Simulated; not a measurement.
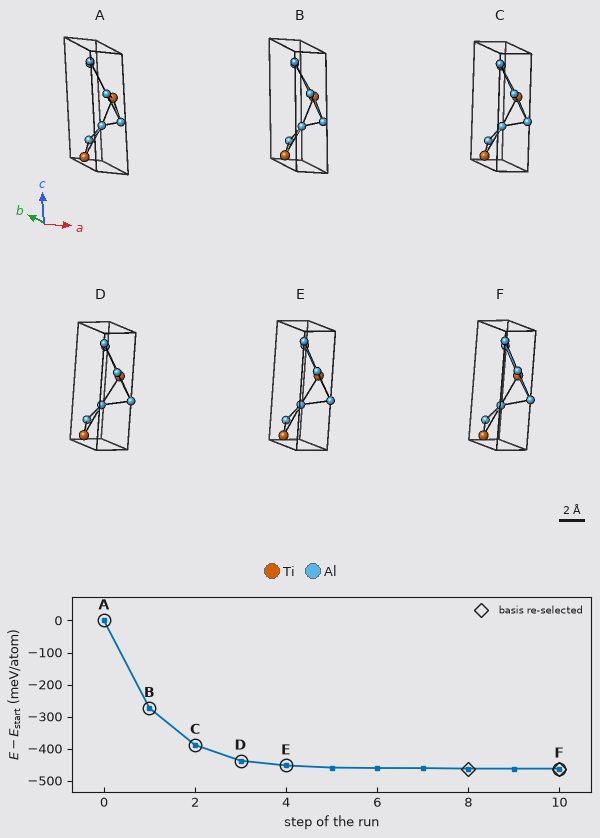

Frames of a relaxation of solid TiAl$_{3}$ (set up in P1), marked on the history of the run. Style: ball-and-stick. Shown: the cell of the calculation, slightly off an axis.

Case: all atoms moved at random, sigma 0.25 Å for each component, cell strained at random, sigma 0.1; relaxed back.

Computed with an electronic-structure code, DFT PBEsol, scalar-relativistic, plane waves, PAW. Settings: plane-wave cutoff 420 eV; k-point mesh 12 × 8 × 4; occupations gaussian; smearing width 0.15 eV; no spin polarisation; cell and atoms relaxed; force threshold 0.01 eV/Å; at most 80 steps.

What happens along the run?

Answer. The energy falls by 462 meV per atom in 8 accepted moves (10 points after the start). Largest force component: 4.5 eV/Å at the start, 0.0011 eV/Å at the end. The pressure goes from 6.51 to 0.01 GPa. The SCF was repeated twice at an unchanged geometry on a basis and grid sized afresh for the cell, which shifted the energy by 1.6 meV per atom at most. An Al atom moves most relative to the cell: 0.41 Å roughly along −a. By element the largest moves are Al 0.41 Å, Ti 0.35 Å. The drawn cell changes as follows: a 3.013 → 2.782 Å (−7.6 %), b 4.648 → 4.667 Å (+0.4 %), c 9.900 → 9.793 Å (−1.1 %), α 83.5° → 90.0°, β 102.5° → 90.0°, γ 87.8° → 90.0°; the volume changes by −5.2 %. Among the contacts that change: Al–Al 3.690 → 2.845 Å, Al–Al 3.653 → 2.849 Å, Al–Al 2.185 → 2.850 Å, Al–Ti 3.463 → 2.811 Å. New near contacts form, among them: Al–Ti (3.46 → 2.81 Å), Al–Ti (3.47 → 2.82 Å). The space group (tolerance 0.01 Å) goes from P1 (No. 1) to Pmm2 (No. 25). Energy changes below include the shifts from bases selected anew. From step 0 to 1: a Ti atom moves most (0.17 Å), volume −5.0 %, energy −273 meV per atom. From step 1 to 2: an Al atom moves most (0.19 Å), volume −2.1 %, energy −115 meV per atom. From step 2 to 3: Al atoms move most (0.17 Å), volume −0.7 %, energy −49.1 meV per atom. From step 3 to 4: an Al atom moves most (0.05 Å), volume +3.7 %, energy −15.0 meV per atom. From step 4 to 10: Ti and Al atoms move most (0.07 Å), volume −1.1 %, energy −9.8 meV per atom.

Run time: the PBEsol cell relaxation behind this (8 atoms in its input) needed 4.7 min (wall time) on 2 threads of AMD EPYC 7R43 (Zen 3), with a peak memory of 1 GiB. Command: `dft run input.yaml --threads 2 --pin off --max-ram 5120MiB --backend cpu --events-out ev --progress --plain --runs-dir out`. The host was shared with other jobs. The program was a development build.
